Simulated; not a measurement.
Input file:

```
crystal:
  lattice:
    - [2.3970811494, -5.9631859609, 0.0]
    - [2.2981374356, 5.928138298, 0.0]
    - [0.0, 0.0, 4.5081382337]
  atoms:
    - { symbol: In, position: [0.3592194038, 0.5857336109, 0.75] }
    - { symbol: In, position: [0.6407805962, 0.4142663891, 0.25] }
    - { symbol: Cl, position: [0.8804271619, 0.1832333717, 0.25] }
    - { symbol: Cl, position: [0.1195728381, 0.8167666283, 0.75] }
basis:
  ecutwfc: 420
kpoints:
  mp_grid: { grid: [8, 8, 6] }
hamiltonian:
  xc: pbe
scf:
  occupations: { method: gaussian, width: 0.02 }
output:
  forces: true
  stress: true
  eigenvalues: true
  write_density: true
  write_potential: true
  elf: true
  volumetric_format: npy
```

Run with:

```sh
dft run input.yaml --threads 1 --pin off --max-ram 1331MiB --backend cpu --events-out ev --progress --plain --runs-dir out
```

Below, planes, directions and counts refer to the conventional cell (a = 4.70 Å, b = 4.51 Å, c = 6.36 Å, α = 90.00°, β = 110.76°, γ = 90.00°).

Space group P2₁/m; a structure from a database of computed crystals, not necessarily the ambient phase; changed on purpose from its base cell (strained and moved within a subgroup).

These are results of an electronic-structure code, DFT PBE, scalar-relativistic, plane waves, PAW, not measurements.

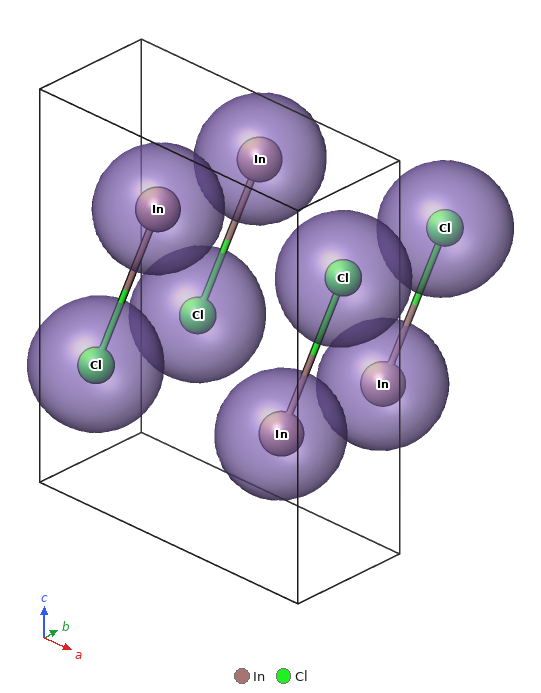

InCl. Isosurface of the valence electron density at 0.4 e/Å³ (purple), seen slightly off an axis. Sticks mark near contacts.

In a PAW calculation such maps are meaningful between the atoms, not at the nuclei.

### What does this surface tell about the bonding?

At this value the density breaks into separate islands; it holds about 75 % of the electrons treated as valence (semicore included). It bridges none of the near contacts. It is pinched off along the sampled In–Cl (2.80 Å) and In–Cl (3.10 Å) contacts. On the grid the lowest density along these lines, outside the cores, is 0.23 e/Å³ (In–Cl, 2.80 Å) and 0.13 e/Å³ (In–Cl, 3.10 Å).

The PBE single point behind this (4 atoms in its input) took 51 s of wall time on one thread (processor not recorded). The program was a development build.
